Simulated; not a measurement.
**Mg: density, localisation and related maps**

Input

```
crystal:
  lattice:
    - [3.0817366425, 0.0, 0.0]
    - [1.5408683213, -2.6688622201, -3.0360888843]
    - [1.5408683212, 2.6688622201, -3.0360888843]
  atoms:
    - { symbol: Mg, position: [0.0, 0.0, 0.0] }
    - { symbol: Mg, position: [0.5, 0.5, 0.5] }
basis:
  ecutwfc: 420
kpoints:
  mp_grid: { grid: [12, 12, 12] }
hamiltonian:
  xc: pbesol
scf:
  occupations: { method: gaussian, width: 0.15 }
output:
  forces: true
  stress: true
  eigenvalues: true
  write_density: true
  write_potential: true
  elf: true
  volumetric_format: npy
```

Command:

```sh
dft run input.yaml --threads 1 --pin off --max-ram 2560MiB --backend cpu --events-out ev --progress --plain --runs-dir out
```

Space group P6/mmm; a cell that goes back to a database of computed crystals (as listed there, or changed since), not necessarily the ambient phase.

All numbers below come from DFT PBEsol, scalar-relativistic, plane waves, PAW.

The density is the valence pseudo-density of a PAW calculation; it isn't the true density close to the nuclei.

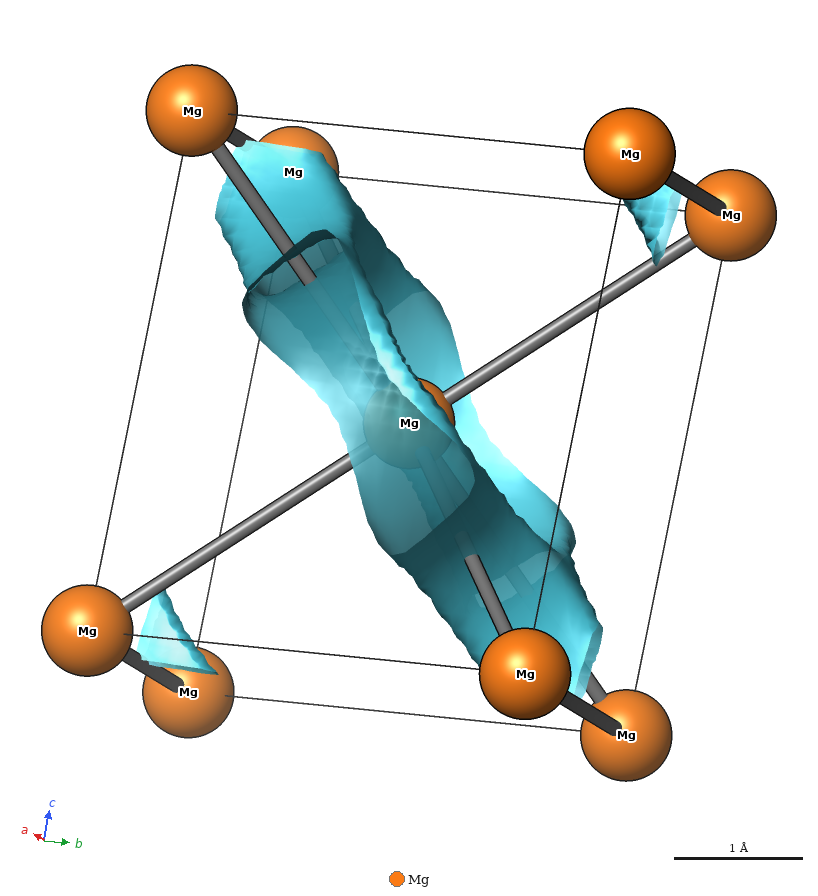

Figure 1. Isosurface of the electron localisation function at 0.6 (cyan), seen at an oblique angle. Core shells and regions of very low density are left out. Sticks mark near contacts.

Question: Describe the localisation domains.

Answer: The ELF exceeds this value in sheets that run through the cell in two directions, counted in one cell of 2 atoms. Regions shared between cells count once. There are no localised bonds or lone pairs at this value. Profiles from the grid: Mg–Mg (3.04 Å): the ELF reaches about 0.55 near the midpoint. Mg–Mg (3.08 Å): the ELF peaks at about 0.65 between the atoms.

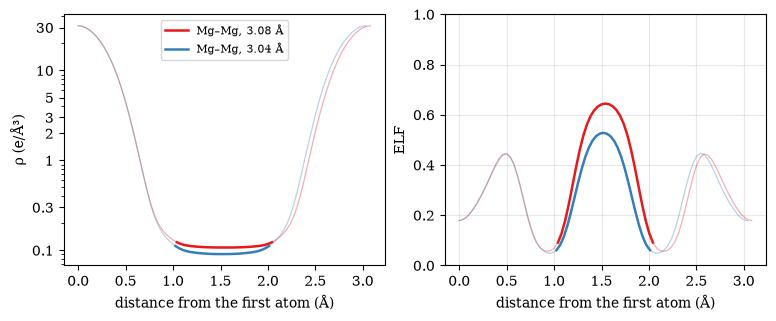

Figure 2. Valence electron density and electron localisation function along straight lines between neighbouring atoms. Thin, pale parts lie inside the atomic spheres.

Question: What can be read from the curves?

Answer: Mg–Mg (3.08 Å): ρ at the midpoint is about 0.11 e/Å³; the ELF peaks at about 0.65 between the atoms.
Mg–Mg (3.04 Å): ρ at the midpoint is about 0.09 e/Å³; the ELF reaches about 0.55 near the midpoint.

Question: Does the calculation make it a metal, or give it a gap?

Answer: It is metallic or semimetallic at this level of theory: no gap opens.

Time and hardware: the PBEsol single point behind this (2 atoms in its input) took 11 s on one thread of Arm Neoverse V1, with a peak memory of 0.41 GiB. The host was shared, and the program was a development build.
